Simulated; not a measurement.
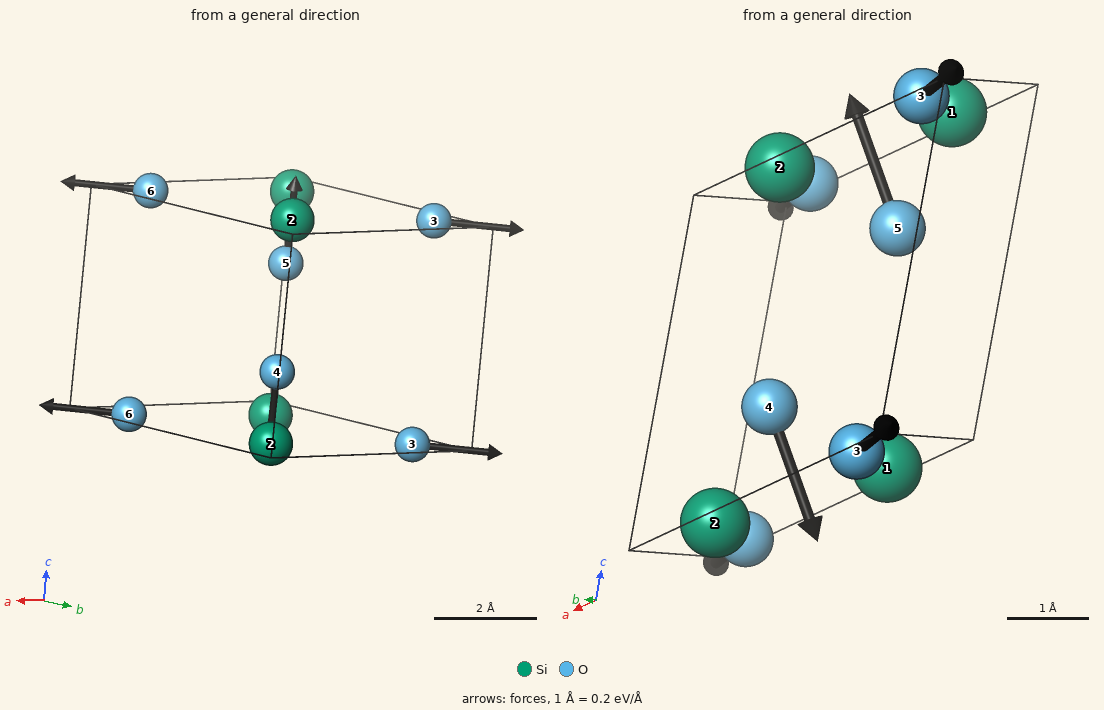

Structure drawing (spheres-only), viewed from two general directions. The wireframe shows the simulation cell. The arrows are the computed forces on the atoms.

System: SiO2. Run with DFT, PBE0, plane waves, PAW and these settings: plane-wave cutoff 420 eV, the zone sampled with 4×4×4 points, no spin polarisation.

**Are the forces small enough to call this converged?**

No. The atoms still feel forces of up to about 0.29 eV/Å, far above a usual threshold of 0.01 to 0.03 eV/Å.

**Which atom feels the largest force?**

All O atoms, about 0.29 eV/Å.

Its origin is a structure as deposited in the Crystallography Open Database. Earlier steps of the study may have refined or changed the cell and positions. It was run through an electronic-structure code as a DFT input.
